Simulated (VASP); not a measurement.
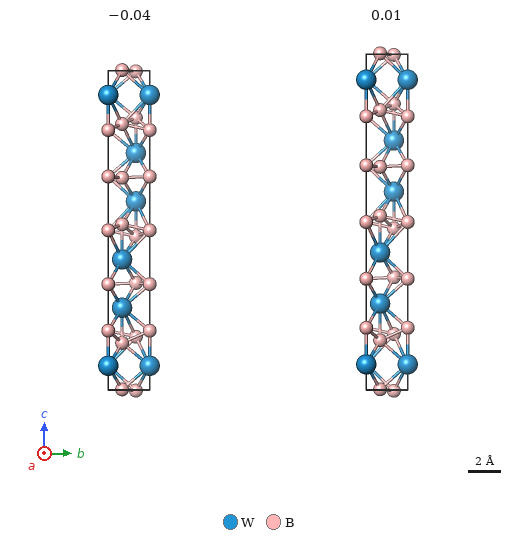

Solid B5W2 (set up in R-3m), held at several strains, with the atoms relaxed (per unit of the tabulated number the cell is strained by 1.0 along c). The picture shows the first and the last member. Style: ball-and-stick. Shown: the conventional cell (3 times the calculation's cell), along the a axis. Lengths and directions refer to the drawn axes.

Computed with VASP 6.6.1: PBE, VASP PAW PBE potentials, recommended. Set-up: plane-wave cutoff 520 eV; k-point mesh 7 × 7 × 7; occupations fermi-dirac; smearing width 0.05 eV; no spin polarisation.

```json
{"strain": "−0.04", "energy (meV/atom)": "83.30"}
{"strain": "−0.02", "energy (meV/atom)": "33.31"}
{"strain": "−0.01", "energy (meV/atom)": "?"}
{"strain": "0.0", "energy (meV/atom)": "0.00"}
{"strain": "0.01", "energy (meV/atom)": "−11.04"}
```

Estimate the missing row from the others, and compare with the calculation.

A parabola through three neighbouring rows (−0.02, 0.0, 0.01) gives, with Lagrange weights, (0.3333)(33.31) + (1.0000)(0.00) + (−0.3333)(−11.04) = 14.78 meV/atom. The calculation gives 14.70 meV/atom. The estimate is 0.08 meV/atom too high. The lowest tabulated energy lies at 0.01, so the unstrained cell isn't a minimum along this strain at this level. From the first member to the last: W–W 3.045 → 3.225 Å, B–W 2.210 → 2.303 Å, B–W 2.336 → 2.404 Å.

The whole series:

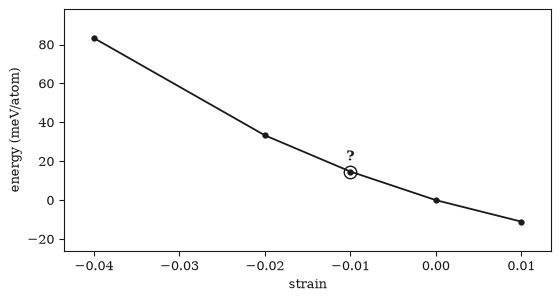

Time and hardware: 5 timed runs behind this (PBE relaxation; inputs of 7 atoms) took 26 to 32 min of wall time each (median 30 min), on one MPI rank of Intel Xeon Platinum 8259CL (Skylake/Cascade Lake). Launch command: `mpirun -np 1 vasp_std > vasp.out`. The hosts were shared with other jobs.
